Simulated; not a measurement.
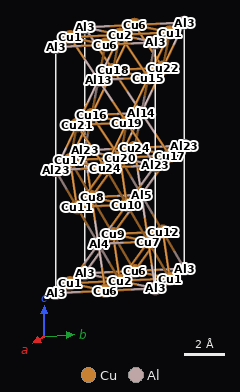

Starting structure of an interface cell of composition AlCu3. A ball-and-stick model of the cell of the calculation, seen slightly off an axis.

Case: symmetric tilt boundary Sigma 3 (1 1 1), mirror on a plane, shift [0, 0].

Theory: DFT PBE, scalar-relativistic, plane waves, PAW.

Input file:
```yaml
crystal:
  lattice:
    - [5.2141034631, 0.0, 0.0]
    - [-2.6070517316, 4.515546057, 0.0]
    - [0.0, 0.0, 12.7718929507]
  atoms:
    - { symbol: Cu, position: [0.5, 0.0, 0.0] }
    - { symbol: Cu, position: [0.5, 0.5, 0.0] }
    - { symbol: Al, position: [0.0, 0.0, 0.0] }
    - { symbol: Al, position: [0.6666666667, 0.3333333333, 0.1666666667] }
    - { symbol: Al, position: [0.3333333333, 0.6666666667, 0.3333333333] }
    - { symbol: Cu, position: [0.0, 0.5, 0.0] }
    - { symbol: Cu, position: [0.6666666667, 0.8333333333, 0.1666666667] }
    - { symbol: Cu, position: [0.3333333333, 0.1666666667, 0.3333333333] }
    - { symbol: Cu, position: [0.1666666667, 0.3333333333, 0.1666666667] }
    - { symbol: Cu, position: [0.8333333333, 0.6666666667, 0.3333333333] }
    - { symbol: Cu, position: [0.8333333333, 0.1666666667, 0.3333333333] }
    - { symbol: Cu, position: [0.1666666667, 0.8333333333, 0.1666666667] }
    - { symbol: Al, position: [0.6666666667, 0.3333333333, 0.8333333333] }
    - { symbol: Al, position: [0.3333333333, 0.6666666667, 0.6666666667] }
    - { symbol: Cu, position: [0.6666666667, 0.8333333333, 0.8333333333] }
    - { symbol: Cu, position: [0.3333333333, 0.1666666667, 0.6666666667] }
    - { symbol: Cu, position: [0.5, 0.0, 0.5] }
    - { symbol: Cu, position: [0.1666666667, 0.3333333333, 0.8333333333] }
    - { symbol: Cu, position: [0.8333333333, 0.6666666667, 0.6666666667] }
    - { symbol: Cu, position: [0.5, 0.5, 0.5] }
    - { symbol: Cu, position: [0.8333333333, 0.1666666667, 0.6666666667] }
    - { symbol: Cu, position: [0.1666666667, 0.8333333333, 0.8333333333] }
    - { symbol: Al, position: [1.0, 1.0, 0.5] }
    - { symbol: Cu, position: [0.0, 0.5, 0.5] }
basis:
  ecutwfc: 420
kpoints:
  mp_grid: { grid: [6, 6, 3] }
hamiltonian:
  xc: pbe
scf:
  occupations: { method: gaussian, width: 0.1 }
output:
  forces: true
  stress: true
  eigenvalues: true
  populations: true
  write_density: true
  write_potential: true
  elf: true
  volumetric_format: npy
relax:
  adjacent_minimum: "off"
  f_tol: 0.02
  max_steps: 60
  cell: { fix: [a, b, alpha, beta, gamma], stress_tol: 0.1 }
```

Launched with:
```bash
dft run input.yaml --threads 4 --pin off --max-ram 11264MiB --backend cpu --events-out ev --progress --plain --runs-dir out
```

Question: Predict the outcome.

Answer: The largest moves relative to the cell, 0.034 Å, are those of Al4, Al5, Al13 and Al14. Al4 goes along −c. By element the largest moves are Al 0.034 Å, Cu 0.020 Å. The volume changes by −0.4 %, with a = b unchanged at 5.214 Å, c 12.772 → 12.717 Å (−0.4 %). Some distances before and after: Cu17–Cu20 2.607 → 2.642 Å, Cu17–Cu20 (another image) 2.607 → 2.572 Å, Cu10–Cu12 2.607 → 2.582 Å, Al14–Cu17 2.607 → 2.584 Å. The energy falls by 23.9 meV per cell of the calculation in 2 accepted moves (3 points after the start). The largest force component goes from 0.13 to 0.0076 eV/Å. The pressure goes from −0.15 to 0.44 GPa. At 1 point the geometry stayed and the basis and grid were re-selected for the new cell (energy shift of 0.8 meV per cell of the calculation at most each time). Cost: 94 s on 4 threads of Intel(R) Xeon(R) Platinum 8259CL CPU @ 2.50GHz (Skylake/Cascade Lake), with other jobs on the host, peak memory 1.8 GiB.

Step by step:

```
step  E − E(0), meV/atom  largest force component, eV/Å  pressure, GPa  volume, Å³/atom                      note
   0                0.00                         0.1347          -0.15           12.530                          
   1               -0.59                         0.0875           0.18           12.498                          
   2               -1.03                         0.0077           0.44           12.475                          
   3               -0.99                         0.0076           0.44           12.475  same geometry, new basis
```
